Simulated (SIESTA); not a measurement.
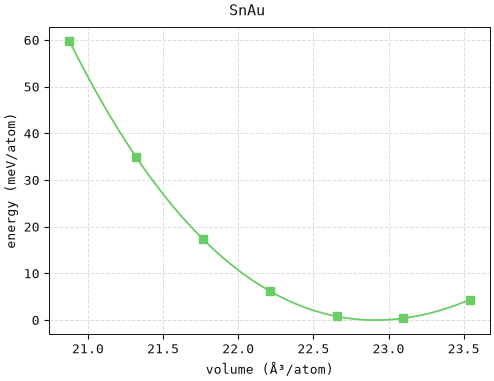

Energy against volume for SnAu, space group P6_3/mmc (No. 194).

A third-order Birch–Murnaghan fit gives V0 = 22.91 Å³/atom, B0 = 86.4 GPa and B′ = 5.5. The energy is 59.77 meV/atom at volume 20.88 Å³/atom and 4.36 meV/atom at 23.54 Å³/atom; the lowest computed point is at volume 23.10 Å³/atom (0.44 meV/atom), and no other minimum shows.

Calculation (SIESTA 5.4.2): DFT in numerical atomic orbitals with pseudopotentials, no spin polarisation; energies at scaled volumes of the given cell, shape and fractions fixed, counted from the fit's minimum, third-order Birch-Murnaghan fit. Level: PBEsol.

- k mesh: 7×7×5
- occupations: Fermi–Dirac
- smearing width: 0.05 eV
- potentials: PseudoDojo 0.4 standard, converted to PSML, two zetas on semicore shells
- program settings: basis DZP, mesh cutoff 800 Ry

Cell as given: a = 4.314 Å, b = 4.314 Å, c = 5.512 Å, α = 90.00°, β = 90.00°, γ = 120.00°; 4 atoms.

Note: mulliken charges of long orbitals; short basis over semicore shells; spin-orbit coupling left out, heavy elements; shape and atomic fractions are frozen while scaling, which makes layered, chain and framework solids too stiff.

Timing: the PBEsol equation of state behind this (4 atoms in its input) took 9.1 min (wall time) on one thread of Intel Xeon 6975P-C (Granite Rapids). The host was shared with other jobs.
